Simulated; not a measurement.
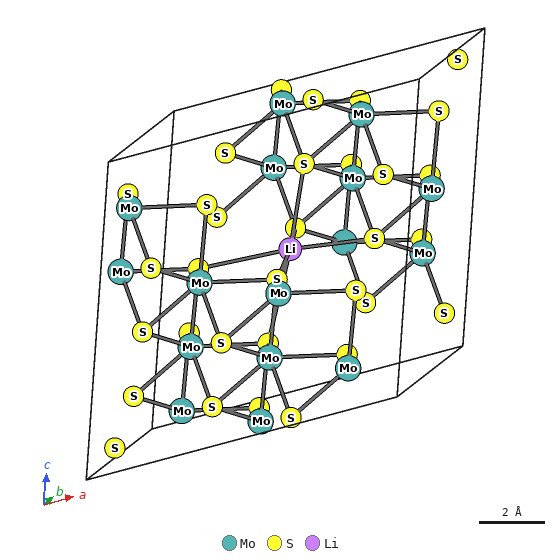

Structure drawing (ball-and-stick), viewed slightly off an axis. The lines enclose the supercell; boundary atoms appear with their images. The host is MoS2, in a cell of 39 sites, and the cell carries a charge of +1.

Q: How does this supercell depart from the perfect host?

A: An interstitial lithium atom. It is bonded to six S at about 2.7 to 3.0 Å. Some metal-metal contacts may not be counted.

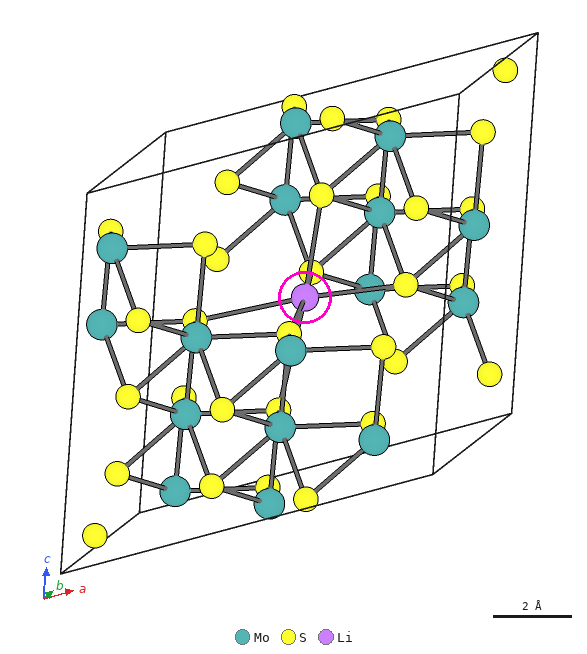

The same cell with a ring at the defect's site.

The atoms were relaxed in the host's cell with DFT PBE, scalar-relativistic, plane waves, PAW.

Cost: the PBE relaxation behind this (40 atoms in its input) took 77 s of wall time on 4 threads of Intel Xeon 6975P-C (Granite Rapids), with a peak memory of 3.3 GiB. The machine was shared with other jobs. The program was a development build.
